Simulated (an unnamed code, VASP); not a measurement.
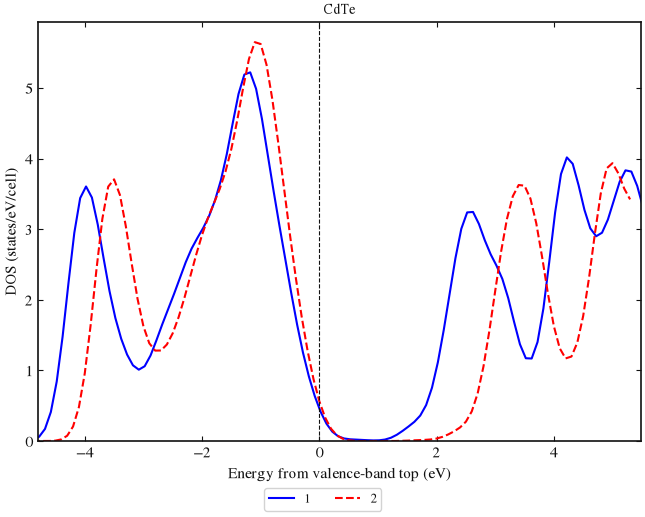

Total densities of states of wurtzite CdTe, space group P6_3mc, 4 atoms in the cell (a = 4.633 Å, c = 7.602 Å (hexagonal axes)), by two methods on the same cell. The DOS curves are built from the levels of the k mesh with Gaussians 0.55 eV wide, which also blur the band edges; ripples of that width can come from the mesh. Each is counted from its own valence-band top.

Which curve is which? The methods: PBEsol (unnamed-code LAPW), TB-mBJ (VASP).

1 is PBEsol (unnamed-code LAPW); 2 is TB-mBJ (VASP). PBEsol (unnamed-code LAPW) gives a gap of 0.59 eV and TB-mBJ (VASP) gives a gap of 1.75 eV.

Settings. PBEsol (unnamed-code LAPW): all-electron LAPW, inner shells corrected to Dirac's equation, no spin polarisation, no spin-orbit coupling, 7×7×4 k mesh, Fermi-Dirac smearing of 0.05 eV (unnamed code). TB-mBJ (VASP): VASP PAW PBE potentials, release 64 (Te, Cd), no spin polarisation, no spin-orbit coupling, 8×8×4 k mesh, 520 eV cutoff, Gaussian smearing of 0.02 eV (VASP).

Gaps are the smallest over all k points computed. The two runs differ in program as well. Spin-orbit coupling is left out, which matters for Te. The usual form of CdTe is zincblende. LDA, GGA and most meta-GGA functionals understate gaps. TB-mBJ (VASP): the PAW data sets were made with another functional. TB-mBJ (VASP): this is a model potential built to give gaps, with no total energy.

Time and hardware:

|  | unnamed code | VASP |
| --- | --- | --- |
| wall time | 74 s | not given |
| run on | 2 threads | 1 core |
| processor | Intel Xeon at 2.5 GHz (Skylake/Cascade Lake) | AMD EPYC 7R13 (Zen 3) |
| launch command | `dft run input.yaml --threads 2 --pin off --max-ram 8192MiB --backend cpu --events-out ev --progress --plain --runs-dir out` | `mpirun -np 1 vasp_std > vasp.out` |

Each time is that of a single run on a host shared with other jobs, which can slow it. A run may also have computed things that aren't shown. The unnamed code was a development build.
